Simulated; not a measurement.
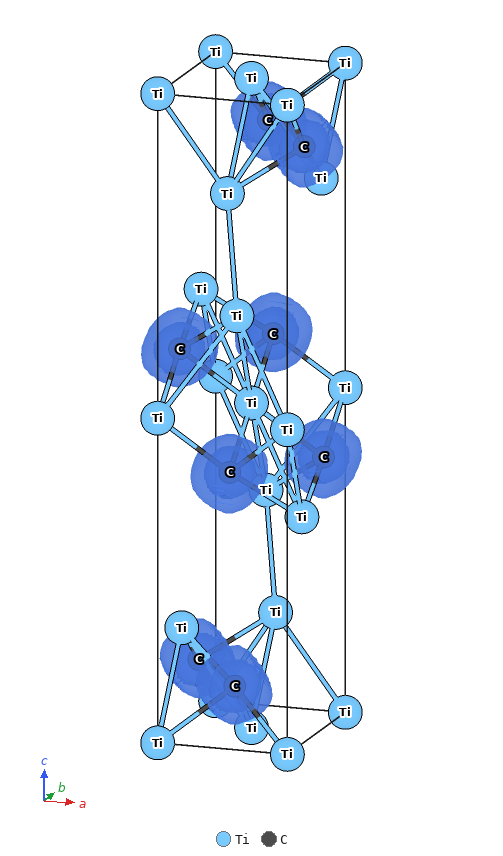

The picture shows: Ti3C2. Isosurface of the ELF at 0.75 (blue), seen slightly off an axis. Only the valence region is drawn (cores and ρ < 0.01 e/Å³ removed). Sticks mark near contacts.

Space group C2/c; a cell that goes back to a database of computed crystals (as listed there, or changed since), not necessarily the ambient phase; computed without spin polarisation.

These are results of an electronic-structure code, DFT PBEsol, scalar-relativistic, plane waves, PAW, not measurements.

Core electrons are frozen (PAW), and the valence fields are smoothed inside the atomic spheres.

```xyz
20
Lattice="-3.0421 0.0000 0.0000 0.0000 -5.2691 0.0000 0.5994 0.0000 14.9846" Properties=species:S:1:pos:R:3 pbc="T T T"
Ti   -2.4249   -3.5128   12.6408
Ti   -0.9039   -0.8783   12.6408
Ti   -1.2036   -4.3908    5.1484
Ti   -2.7246   -1.7562    5.1484
Ti   -1.5388   -4.3908    2.3439
Ti   -0.0178   -1.7562    2.3439
Ti    0.2819   -3.5128    9.8362
Ti   -1.2391   -0.8783    9.8362
Ti   -1.5210   -2.6345    0.0000
Ti    0.0000    0.0000    0.0000
Ti   -1.2214   -2.6345    7.4923
Ti    0.2997    0.0000    7.4923
C    -0.9139   -4.3905   13.7005
C    -2.4350   -1.7560   13.7005
C    -2.7347   -3.5131    6.2081
C    -1.2136   -0.8786    6.2081
C    -1.2291   -4.3905    8.7765
C     0.2920   -1.7560    8.7765
C    -0.0077   -3.5131    1.2842
C    -1.5288   -0.8786    1.2842
```

**Identify the bonds, lone pairs and shells in this picture.**

At this value the surface marks out eight regions wrapped around C (the valence shell of each), counted in one cell of 20 atoms. Any copies at cell faces, edges or corners count once. Along the contacts the grid gives the following. Ti–C (2.04 Å): the ELF peaks at about 0.75 in the valence shell of C, 0.7 Å from its nucleus, and is about 0.30 at the midpoint. Ti–Ti (2.82 Å): the ELF is about 0.10 at the midpoint: no localised pair shows between them.

**Does the calculation make it a metal, or give it a gap?**

It is gapless in this calculation (a metal or semimetal).

The PBEsol relaxation behind this (10 atoms in its input) took 2.1 min (wall time) on 2 threads of AMD EPYC 7R43 (Zen 3), with a peak memory of 1 GiB. Command: `dft run input.yaml --threads 2 --pin off --max-ram 5120MiB --backend cpu --events-out ev --progress --plain --runs-dir out`. The host was shared with other jobs. The program was a development build.
